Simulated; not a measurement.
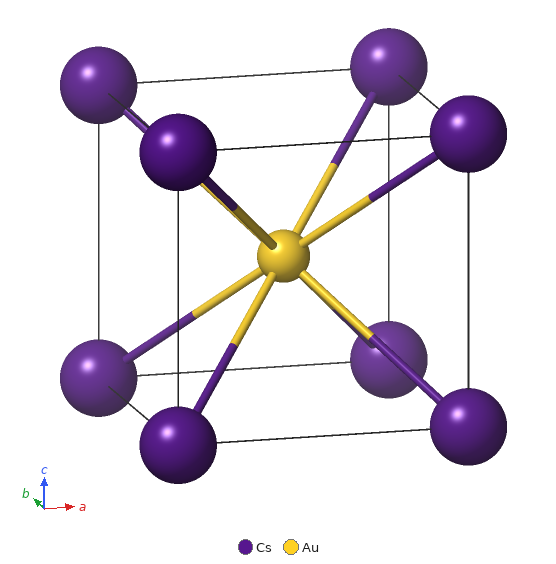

Ball-and-stick representation of a periodic structure, projected slightly off an axis. The edges of the conventional unit cell are marked.

Cell dimensions are a = 4.28 Å, b = 4.28 Å, c = 4.28 Å, α = 90.00°, β = 90.00°, γ = 90.00°.

Bonds shown: Au–Cs up to 4.15 Å (cut-off distances).

### Which compound is drawn?

CsAu. The cell holds 1 Cs, 1 Au, counting shared atoms by their share.

### Determine the space group.

Pm-3m (No. 221), with Cs on 1a and Au on 1b.

### What is the name of this structure type?

Caesium chloride (CsCl, B2) type.

### Describe the environment of the Au atoms.

Eight Cs in a cubic arrangement at about 3.7 Å.

### What is the topology of the bonding, in broad terms?

The bonds build a three-dimensional framework.

It goes back to a structure listed in the Materials Project. The picture shows the end point of a geometry optimisation with DFT, r2SCAN, plane waves, PAW.

Cost: the r2SCAN relaxation behind this (2 atoms in its input) took 17 s (wall time) on 2 threads of Arm Neoverse N1, with a peak memory of 0.5 GiB. The host was shared, and the program was a development build.
